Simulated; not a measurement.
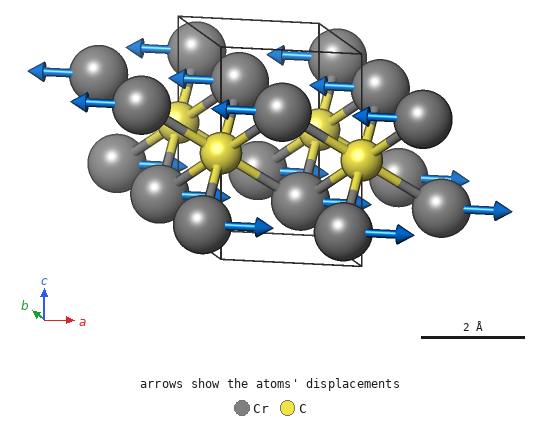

The lowest optical mode of crystalline Cr2C, space group P-3m1 (No. 164), at the zone centre. The blue arrows are the displacements of the atoms (eigenvector over the root of the mass), of arbitrary overall length and sign. Style: ball-and-stick. Shown: the cell of the calculation, slightly off an axis.

Method: DFT PBE, scalar-relativistic, plane waves, PAW.

The input:
```yaml
crystal:
  lattice:
    - [2.828651828, 0.0, 0.0]
    - [-1.414325914, 2.4496843415, 0.0]
    - [0.0, 0.0, 4.2677262179]
  atoms:
    - { symbol: Cr, position: [0.6666666667, 0.3333333333, 0.2483483795] }
    - { symbol: Cr, position: [0.3333333333, 0.6666666667, 0.7516516205] }
    - { symbol: C, position: [0.0, 0.0, 0.5] }
basis:
  ecutwfc: 420
kpoints:
  mp_grid: { grid: [18, 18, 12] }
hamiltonian:
  xc: pbe
scf:
  occupations: { method: fermi_dirac, width: 0.15 }
output:
  eigenvalues: true
phonons:
  method: dfpt
  eigenvectors: true
```

Command:
```bash
dft run input.yaml --threads 1 --pin off --max-ram 2560MiB --backend cpu --events-out ev --progress --plain --runs-dir out
```

The frequencies depend somewhat on the k-mesh and the smearing.

Is this crystal at a minimum with respect to the drawn distortion?

Yes: this softest mode has a real frequency, and so have all others here. That speaks for this wave vector alone: the rest of the zone isn't judged here. This is the E_g mode (doubly degenerate; one member of the set is drawn) at 7.51 THz, the lowest optical level, Raman-active by symmetry. The C atoms stay at rest; atoms of one kind move against one another, with no net shift of their sublattice.

Limits of the set-up: an element that often carries a moment was run without spin polarisation.

Cost: the PBE phonon run behind this needed 13 min of wall time on one thread of AMD EPYC (Zen 3), with a peak memory of 1.9 GiB. The host was shared with other jobs. The program was a development build.
